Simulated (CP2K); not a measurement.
**CdO: 6 runs along one coordinate**

System: CdO (Fm-3m, 2 atoms in the cell).
Method: Kohn-Sham DFT of a periodic cell, LDA, GTH-PADE with UZH-TZVP basis, no spin polarisation (CP2K 2026.2).

The 6 runs differ only in the geometry, by an even scaling of the cell at fixed fractional positions. The structure derives from an entry of the Crystallography Open Database.

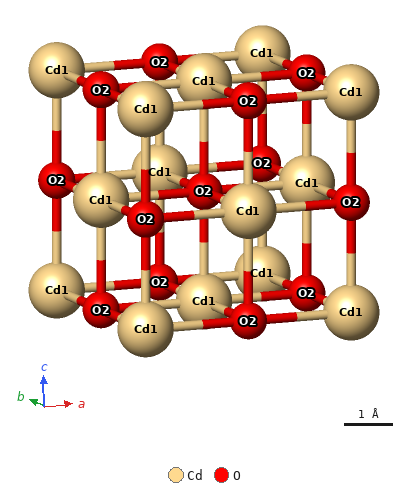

Figure 1. The structure of run 4 (ball-and-stick view of the cell 4 times as large as that of the calculation, set on its symmetry axes, seen slightly off an axis; atoms are numbered from 1 in the order of the input).

## Input of run 4
```
&GLOBAL
  PROJECT cdo_eos
  RUN_TYPE ENERGY_FORCE
  PRINT_LEVEL LOW
&END GLOBAL
&FORCE_EVAL
  METHOD QS
  STRESS_TENSOR ANALYTICAL
  &DFT
    BASIS_SET_FILE_NAME BASIS_MOLOPT_UZH
    POTENTIAL_FILE_NAME GTH_POTENTIALS
    WFN_RESTART_FILE_NAME previous-RESTART.kp
    &MGRID
      CUTOFF 600
      REL_CUTOFF 60
      NGRIDS 4
    &END MGRID
    &QS
      METHOD GPW
      EPS_DEFAULT 1.0E-9
    &END QS
    &KPOINTS
      SCHEME MONKHORST-PACK 10 10 10
      GAMMA_CENTERED T
      SYMMETRY T
      SYMMETRY_BACKEND SPGLIB
    &END KPOINTS
    &SCF
      SCF_GUESS RESTART
      EPS_SCF 1.0E-6
      MAX_SCF 100
      ADDED_MOS 10
      CHOLESKY OFF
      EPS_EIGVAL 1.0E-7
      &DIAGONALIZATION ON
        ALGORITHM STANDARD
      &END DIAGONALIZATION
      &MIXING ON
        METHOD BROYDEN_MIXING
        ALPHA 0.4
        BETA 1.5
        NBUFFER 8
      &END MIXING
      &SMEAR ON
        METHOD FERMI_DIRAC
        ELECTRONIC_TEMPERATURE [K] 580.226
      &END SMEAR
    &END SCF
    &XC
      &XC_FUNCTIONAL
        &LDA_X
        &END LDA_X
        &LDA_C_PW
        &END LDA_C_PW
      &END XC_FUNCTIONAL
    &END XC
    &PRINT
      &KPOINTS ON
      &END KPOINTS
      &MULLIKEN ON
      &END MULLIKEN
      &MO ON
        ENERGIES T
        OCCUPATION_NUMBERS T
        &EACH
          QS_SCF 0
        &END EACH
        ADD_LAST NUMERIC
      &END MO
    &END PRINT
  &END DFT
  &SUBSYS
    &CELL
      A 3.3447000072 0.0000000000 0.0000000000
      B 1.6723500036 2.8965951742 0.0000000000
      C 1.6723500036 0.9655317247 2.7309361201
      PERIODIC XYZ
    &END CELL
    &COORD
      SCALED
      Cd  0.0000000000 0.0000000000 0.0000000000
      O   0.5000000000 0.5000000000 0.5000000000
    &END COORD
    &KIND Cd
      BASIS_SET TZVP-MOLOPT-PBE-GTH-q12
      POTENTIAL GTH-PADE-q12
    &END KIND
    &KIND O
      BASIS_SET TZVP-MOLOPT-PBE-GTH-q6
      POTENTIAL GTH-PADE-q6
    &END KIND
    &PRINT
      &ATOMIC_COORDINATES ON
      &END ATOMIC_COORDINATES
      &CELL ON
      &END CELL
    &END PRINT
  &END SUBSYS
  &PRINT
    &FORCES ON
    &END FORCES
    &STRESS_TENSOR ON
    &END STRESS_TENSOR
  &END PRINT
&END FORCE_EVAL
```

Command:
```bash
OMP_NUM_THREADS=1 cp2k.psmp -i cdo_eos.inp -o cdo_eos.out
```

Lattice vectors (Å) and fractional positions of run 4:
```
   3.344700    0.000000    0.000000
   1.672350    2.896595    0.000000
   1.672350    0.965532    2.730936
Cd  0.000000  0.000000  0.000000
O   0.500000  0.500000  0.500000
```

Run 3 differs from it as follows:
```diff
-      A 3.3447000072 0.0000000000 0.0000000000
-      B 1.6723500036 2.8965951742 0.0000000000
-      C 1.6723500036 0.9655317247 2.7309361201
+      A 3.3003941280 0.0000000000 0.0000000000
+      B 1.6501970640 2.8582251573 0.0000000000
+      C 1.6501970640 0.9527417191 2.6947605212
```

## Results, with one run withheld

```tsv
run	volume per atom (Å³)	free energy per atom, from the lowest run given (meV)	pressure (GPa)
1	12.191	6.69	6.09
2	12.451	0.00	2.30
3	12.710	?	?
4	13.229	11.94	−6.69
5	13.488	24.70	−9.03
6	13.748	41.04	−11.11
```

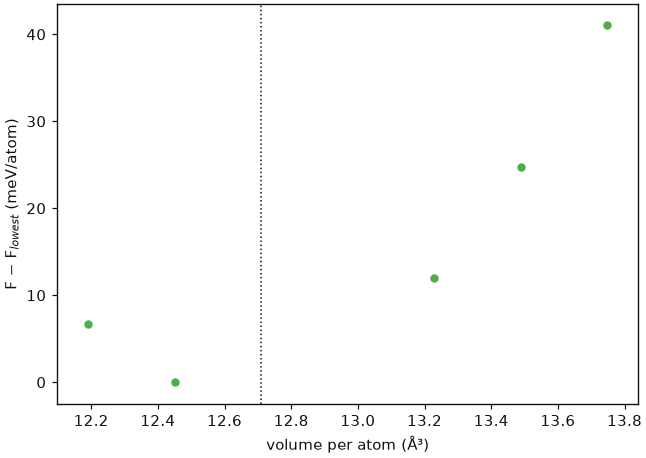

Figure 2. Free energy per atom of the runs given; the dotted line marks run 3.

Estimate the energy of run 3 from the others.

A cubic polynomial in V^(−2/3) (the Birch–Murnaghan form), fitted to the 5 runs given, misses them by at most 0.02 meV per atom. With x = V^(−2/3) − 0.18089 Å⁻², it reads F = 3.9853 − 2920.3 x + 4.0648e+05 x² + 8.463e+05 x³ (meV per atom). At run 3 it gives −0.94 meV per atom, and the run itself gives −0.96. The slope of the fit gives a pressure −dF/dV of −1.06 GPa there, and the run prints −1.06 GPa. The fit has its minimum at 12.624 Å³ per atom, where V d²F/dV² gives 159 GPa: the bulk modulus at this level, since symmetry fixes the shape and the positions.

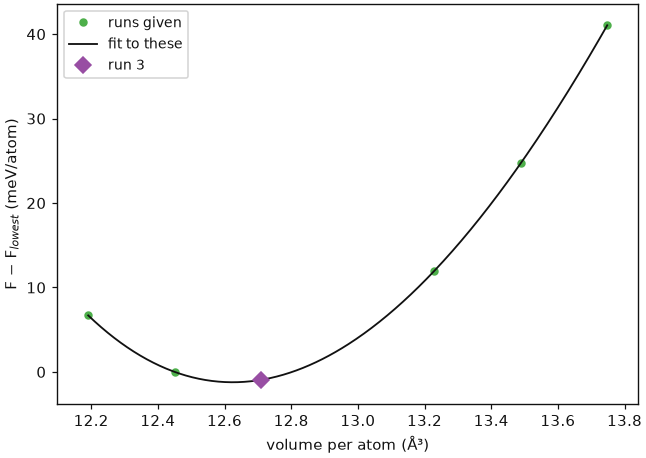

Figure 3. The fit and the withheld run.

## Some lines of the output (run 3)
```
[...]
 CELL| Volume [angstrom^3]:                                            25.420402
 CELL_REF| Volume [angstrom^3]:                                        25.420402
                        Smear method:                                FERMI_DIRAC
  Step     Update method      Time    Convergence         Total energy    Change
  Fermi energy:                                                 0.23760993110992
  Total energy:                                               -62.09776558328092
  Total energy (extrapolated to T->0):                        -62.09775575830633
 MO| E(Fermi):            0.237610 a.u.          6.465695 eV
 MO| Band gap:            0.231108 a.u.          6.288781 eV
 MO| Band gap:            0.231577 a.u.          6.301535 eV
 MO| Band gap:            0.230848 a.u.          6.281680 eV
 MO| Band gap:            0.237449 a.u.          6.461314 eV
 MO| Band gap:            0.235417 a.u.          6.406029 eV
```

Cost: 6 timed runs behind this (LDA single point; inputs of 2 atoms) took 66 to 88 s of wall time each (median 77 s), on one thread of Intel Xeon Platinum 8488C (Sapphire Rapids). The hosts were shared with other jobs.
